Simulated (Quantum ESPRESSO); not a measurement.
# Single-point calculation, with input and output: Ag (part 2 of 2)

Continued. System: Ag (1 atom in the cell). Method: Kohn-Sham DFT of a periodic cell, PBEsol, GBRV 1.5 PBEsol, no spin polarisation (Quantum ESPRESSO 7.5); cutoff 761.92 eV, 11×11×11 k-mesh, fermi-dirac of 0.05 eV. The structure derives from a Materials Project entry. The volume is scaled by 0.98.

Geometry of the input (Å; fractional positions):
```
-1.6445  1.6445  1.6445
1.6445  -1.6445  1.6445
1.6445  1.6445  -1.6445
Ag 0.0000  0.0000  0.0000
```

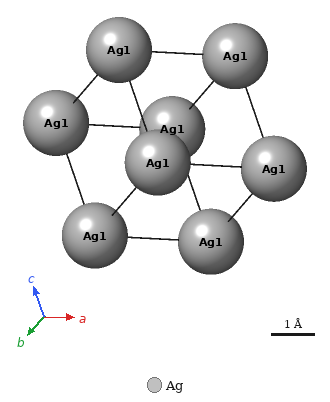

*The structure as given in the input (spheres-only view of the cell of the calculation, seen at an oblique angle; atoms are numbered from 1 in the order of the input). An atom can appear more than once, as a periodic image.*

What the program printed, continued
```
          k = 0.3936 0.2362 0.1575 (   848 PWs)   bands (ev):

   -75.5140 -39.0641 -38.9990 -38.9587  10.6107  11.0734  11.9990  12.6115
    13.0188  15.4469  24.0090  26.4618  30.7646  35.9921  39.0081  41.3154

          k = 0.4724 0.3149 0.1575 (   845 PWs)   bands (ev):

   -75.5120 -39.0755 -39.0118 -38.9593  10.5098  10.9792  12.2676  12.7107
    13.1657  17.4724  21.0575  25.8095  30.1868  36.2871  39.3025  41.3053

          k = 0.4724 0.2362 0.2362 (   847 PWs)   bands (ev):

   -75.5118 -39.0656 -39.0198 -38.9635  10.6754  11.1930  11.8412  12.7147
    13.0456  17.5887  22.8981  23.4493  30.3364  36.5531  38.5982  44.4343

          k = 0.5511 0.3149 0.2362 (   854 PWs)   bands (ev):

   -75.5110 -39.0608 -39.0335 -38.9649  10.6761  11.2584  11.7769  12.8126
    13.0219  19.6775  20.7148  22.8445  30.1920  36.9916  38.2358  43.9905

          k = 0.1575 0.1575 0.1575 (   860 PWs)   bands (ev):

   -75.5221 -39.0100 -38.9559 -38.9559  10.0817  11.2744  11.2744  12.6646
    12.7237  12.7237  30.7270  30.7270  31.6686  35.6885  39.9177  39.9177

          k = 0.2362 0.2362 0.1575 (   852 PWs)   bands (ev):

   -75.5183 -39.0406 -38.9721 -38.9562  10.6559  11.0671  11.4292  12.6907
    12.8145  13.6976  27.3337  29.4388  29.7265  36.5475  40.3916  40.9412

          k = 0.3149 0.3149 0.1575 (   851 PWs)   bands (ev):

   -75.5149 -39.0648 -38.9909 -38.9565  10.5683  10.9044  12.2142  12.7336
    12.8767  15.2071  23.8244  28.4646  28.4977  37.0894  39.9850  42.0038

          k = 0.3936 0.3936 0.1575 (   847 PWs)   bands (ev):

   -75.5128 -39.0778 -39.0034 -38.9566  10.4325  10.8165  12.7676  12.7820
    12.9081  17.0887  20.9115  27.7884  27.9422  37.2841  39.8823  41.5076

          k =-0.0000-0.0000 0.1575 (   875 PWs)   bands (ev):

   -75.5260 -38.9611 -38.9557 -38.9557   9.2226  11.5552  11.5552  11.6730
    12.5720  12.8793  32.9707  34.2544  34.2544  35.3742  37.8142  37.8142

          k = 0.3149 0.2362 0.2362 (   845 PWs)   bands (ev):

   -75.5153 -39.0587 -38.9835 -38.9649  10.8193  11.0708  11.5492  12.7398
    12.8757  15.2032  25.7041  26.3492  28.4006  37.7080  41.4175  42.1360

          k = 0.3936 0.3149 0.2362 (   852 PWs)   bands (ev):

   -75.5130 -39.0652 -39.0032 -38.9678  10.7162  10.9895  11.9949  12.7972
    12.9294  17.1449  22.7009  25.2241  27.6651  38.3999  41.3335  42.5811

          k = 0.4724 0.3936 0.2362 (   852 PWs)   bands (ev):

   -75.5122 -39.0650 -39.0136 -38.9685  10.6677  10.9506  12.1861  12.8334
    12.9458  18.9366  20.4842  24.8859  27.4110  38.6009  41.2760  42.5811

          k = 0.0000-0.0787 0.2362 (   864 PWs)   bands (ev):

   -75.5227 -38.9894 -38.9670 -38.9568   9.8928  11.4376  11.6255  12.0531
    12.3809  12.9788  30.8406  32.4786  33.3999  35.2974  37.1454  37.3619

          k = 0.4724 0.3149 0.3149 (   847 PWs)   bands (ev):

   -75.5119 -39.0520 -39.0245 -38.9739  10.7205  11.2871  11.7256  12.8643
    12.9341  19.4580  21.9780  22.3384  27.2682  39.4388  40.6101  45.2442

          k =-0.0000-0.1575 0.3149 (   850 PWs)   bands (ev):

   -75.5184 -39.0286 -38.9819 -38.9559  10.4360  11.2435  11.9520  12.4188
    12.6481  13.2349  27.2382  31.1245  31.9051  36.0402  36.8256  37.6902

          k = 0.0787-0.0787 0.3149 (   862 PWs)   bands (ev):

   -75.5190 -39.0160 -38.9793 -38.9638  10.5106  11.4952  11.5657  12.2262
    12.5284  13.2693  29.3023  29.4623  33.5304  33.7536  37.0454  39.2451

          k =-0.0000-0.2362 0.3936 (   843 PWs)   bands (ev):

   -75.5144 -39.0645 -38.9955 -38.9550  10.4039  11.0694  12.2560  12.6419
    13.2617  14.4339  23.7200  30.0886  30.4235  36.7401  36.7931  38.4341

          k = 0.0787-0.1575 0.3936 (   851 PWs)   bands (ev):

   -75.5149 -39.0483 -38.9956 -38.9649  10.6984  11.2835  11.8245  12.3707
    12.9763  14.2996  25.7512  28.1296  32.1307  34.5392  37.3144  40.1991

          k =-0.0000-0.3149 0.4724 (   841 PWs)   bands (ev):

   -75.5120 -39.0858 -39.0035 -38.9544  10.2750  10.9683  12.4293  12.6337
    13.6649  16.3569  20.8150  29.5251  29.5293  36.7224  37.3791  38.9111

          k = 0.0787-0.2362 0.4724 (   844 PWs)   bands (ev):

   -75.5118 -39.0733 -39.0087 -38.9645  10.5541  11.1637  11.9870  12.5387
    13.3600  16.1734  22.4282  27.1986  31.1099  35.6044  37.5170  40.2789

          k = 0.1575-0.1575 0.4724 (   852 PWs)   bands (ev):

   -75.5117 -39.0635 -39.0147 -38.9693  10.8387  11.1646  11.7735  12.4825
    13.1455  16.1431  24.3467  24.9817  32.6121  33.9689  37.2317  42.5255

          k =-0.7873-0.3149-0.3149 (   845 PWs)   bands (ev):

   -75.5106 -39.0826 -39.0136 -38.9643  10.4729  11.1264  12.0501  12.5565
    13.5548  17.8090  20.3244  26.8463  30.7593  36.1867  37.5690  40.1889

          k =-0.7086-0.2362-0.3149 (   851 PWs)   bands (ev):

   -75.5097 -39.0699 -39.0303 -38.9704  10.8012  11.1871  11.6529  12.6755
    13.2611  18.4249  21.5535  24.0385  32.3214  34.9631  36.6178  41.1137

          k =-0.6298-0.2362-0.2362 (   844 PWs)   bands (ev):

   -75.5090 -39.0538 -39.0538 -38.9719  10.9707  11.3054  11.3054  12.9998
    12.9998  20.9708  20.9708  21.4445  33.0847  35.3165  35.3165  40.6256

          k = 0.3149 0.3149 0.3149 (   856 PWs)   bands (ev):

   -75.5134 -39.0609 -38.9857 -38.9857  10.9805  10.9805  11.6336  12.8676
    12.8676  17.0392  24.2798  25.3803  25.3803  39.7571  42.8316  42.8316

          k = 0.3936 0.3936 0.3149 (   846 PWs)   bands (ev):

   -75.5123 -39.0511 -39.0092 -38.9870  10.9477  11.0224  11.7479  12.8906
    12.9201  19.2408  21.8857  24.2028  24.8822  40.8771  43.0382  43.9289

          k = 0.0000 0.0000 0.3149 (   855 PWs)   bands (ev):

   -75.5196 -38.9940 -38.9786 -38.9786  10.4832  11.7123  11.7123  11.9928
    12.0738  13.2707  31.2420  31.6358  31.6433  31.6433  38.7627  38.7627

          k = 0.4724 0.3936 0.3936 (   841 PWs)   bands (ev):

   -75.5120 -39.0273 -39.0273 -38.9967  10.9737  11.3742  11.3742  12.9238
    12.9238  21.4847  21.7536  21.7536  24.3621  42.6703  42.6703  45.5063

          k =-0.0000-0.0787 0.3936 (   854 PWs)   bands (ev):

   -75.5154 -39.0256 -38.9938 -38.9816  10.9017  11.5903  11.6584  12.1102
    12.5742  13.9298  27.8432  29.9368  30.4537  32.5734  39.3516  39.6629

          k =-0.0000-0.1575 0.4724 (   852 PWs)   bands (ev):

   -75.5116 -39.0590 -39.0077 -38.9799  10.7713  11.5243  11.5754  12.3723
    13.1949  15.4458  24.2970  28.5042  29.7417  34.0045  39.1452  39.8581

          k = 0.0787-0.0787 0.4724 (   848 PWs)   bands (ev):

   -75.5115 -39.0468 -39.0108 -38.9889  11.0538  11.2117  11.8436  12.2398
    12.9619  15.2572  26.2924  26.7773  31.4529  31.6459  39.1995  41.7033

          k =-0.0000-0.2362 0.5511 (   850 PWs)   bands (ev):

   -75.5093 -39.0789 -39.0159 -38.9787  10.5863  11.4409  11.6591  12.4195
    13.6128  17.5877  21.2114  27.6595  29.3674  35.6069  38.8514  38.9502

          k = 0.0787-0.1575 0.5511 (   844 PWs)   bands (ev):

   -75.5086 -39.0666 -39.0254 -38.9891  10.8411  11.2203  11.7012  12.5054
    13.3483  17.2937  23.1475  25.5970  30.8872  33.2349  38.0699  39.7360

          k =-0.7873-0.2362-0.2362 (   847 PWs)   bands (ev):

   -75.5075 -39.0743 -39.0310 -38.9888  10.7253  11.3030  11.5896  12.5842
    13.5313  19.3270  20.6917  25.2156  30.6678  34.6924  36.4167  39.4431

          k =-0.7086-0.1575-0.2362 (   848 PWs)   bands (ev):

   -75.5068 -39.0645 -39.0462 -38.9911  10.9220  11.0381  11.5635  12.9125
    13.2995  19.6697  22.4086  22.5824  32.7424  32.8964  35.4950  39.3581

          k =-0.0000-0.0000 0.4724 (   851 PWs)   bands (ev):

   -75.5115 -39.0276 -39.0093 -39.0093  11.1101  11.2550  12.1242  12.1242
    12.6195  14.9933  28.1154  28.1154  29.4948  30.1507  41.4941  42.0096

          k =-0.0000-0.0787 0.5511 (   849 PWs)   bands (ev):

   -75.5079 -39.0519 -39.0236 -39.0121  10.8813  11.0333  12.1824  12.4166
    13.1177  16.6803  25.1180  26.6364  29.3915  30.9302  38.3685  41.7253

          k =-0.0000-0.1575 0.6298 (   843 PWs)   bands (ev):

   -75.5058 -39.0698 -39.0320 -39.0102  10.6555  10.9725  12.1394  12.5623
    13.5454  18.9679  21.9766  25.7724  29.2346  32.7260  35.7073  41.3113

          k = 0.0787-0.0787 0.6298 (   846 PWs)   bands (ev):

   -75.5051 -39.0612 -39.0403 -39.0172  10.6821  10.7962  12.2695  12.8266
    13.3593  18.6818  23.9537  24.2187  30.3847  30.6252  35.3936  41.5732

          k =-0.7873-0.1575-0.1575 (   841 PWs)   bands (ev):

   -75.5041 -39.0651 -39.0481 -39.0170  10.5977  10.7150  12.2526  13.0220
    13.4753  21.0066  21.4131  23.6893  30.3915  32.1825  33.2322  41.4023

          k =-0.0000-0.0000 0.6298 (   840 PWs)   bands (ev):

   -75.5045 -39.0487 -39.0381 -39.0381  10.6013  10.6992  12.7919  12.7919
    13.1436  18.3106  25.1010  25.1010  28.8261  29.6006  35.2102  43.1179

          k =-0.0000-0.0787 0.7086 (   849 PWs)   bands (ev):

   -75.5025 -39.0615 -39.0468 -39.0390  10.4177  10.4925  12.8958  13.0486
    13.4846  20.4447  22.9551  24.1942  29.1111  30.2958  32.4993  43.0081

          k =-0.7873-0.0787-0.0787 (   853 PWs)   bands (ev):

   -75.5015 -39.0581 -39.0581 -39.0416  10.3484  10.3484  12.9765  13.4268
    13.4268  22.4921  22.5321  22.5321  30.1525  30.2323  30.2323  43.1322

          k =-0.0000-0.0000 0.7873 (   856 PWs)   bands (ev):

   -75.5006 -39.0570 -39.0555 -39.0555  10.2244  10.2433  13.4081  13.4081
    13.4661  22.0614  23.2486  23.2486  28.7286  29.3886  30.1601  43.5147

     the Fermi energy is    16.2033 ev

!    total energy              =    -295.54937702 Ry
     estimated scf accuracy    <          1.6E-11 Ry
     smearing contrib. (-TS)   =      -0.00026818 Ry
     internal energy E=F+TS    =    -295.54910884 Ry

     The total energy is F=E-TS. E is the sum of the following terms:
     one-electron contribution =    -128.95052430 Ry
     hartree contribution      =      73.45165040 Ry
     xc contribution           =     -28.68025142 Ry
     ewald contribution        =    -211.36998352 Ry

     convergence has been achieved in   8 iterations

     Forces acting on atoms (cartesian axes, Ry/au):

     atom    1 type  1   force =     0.00000000    0.00000000    0.00000000

     Total force =     0.000000     Total SCF correction =     0.000000

     Computing stress (Cartesian axis) and pressure

          total   stress  (Ry/bohr**3)                   (kbar)     P=      -60.40
  -0.00041060   0.00000000  -0.00000000          -60.40        0.00       -0.00
   0.00000000  -0.00041060   0.00000000            0.00      -60.40        0.00
   0.00000000   0.00000000  -0.00041060            0.00        0.00      -60.40

=------------------------------------------------------------------------------=
   JOB DONE.
=------------------------------------------------------------------------------=
```

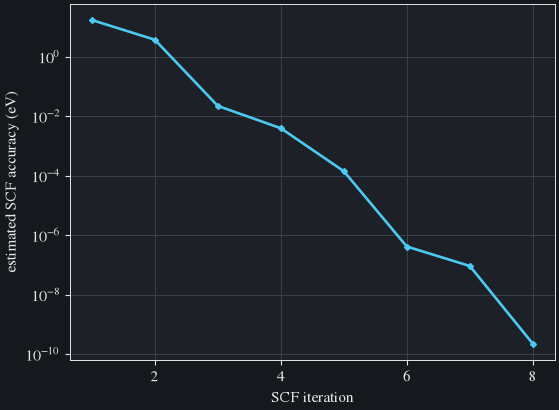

*Convergence of the self-consistent field: estimated SCF accuracy against the iteration.*

The field takes 8 iterations in all.

Key numbers

```csv
quantity,value
outcome,converged
space group (tolerance 0.01 Å),Im-3m (229)
electrons treated,19
free energy,−4021.1541 eV
Fermi energy,16.203 eV
gap on the k-point mesh,none (metallic)
pressure,−6.04 GPa
largest force (length of the vector),under 0.001 eV/Å
wall time,4.3 s (CPU time 8.5 s)
peak memory,0.16 GiB
```

The cell is under a tension of 6.0 GPa at this level, so it is not at its volume of zero pressure.

Hardware: 2 MPI ranks of Arm Neoverse V2. The host was shared with other jobs.
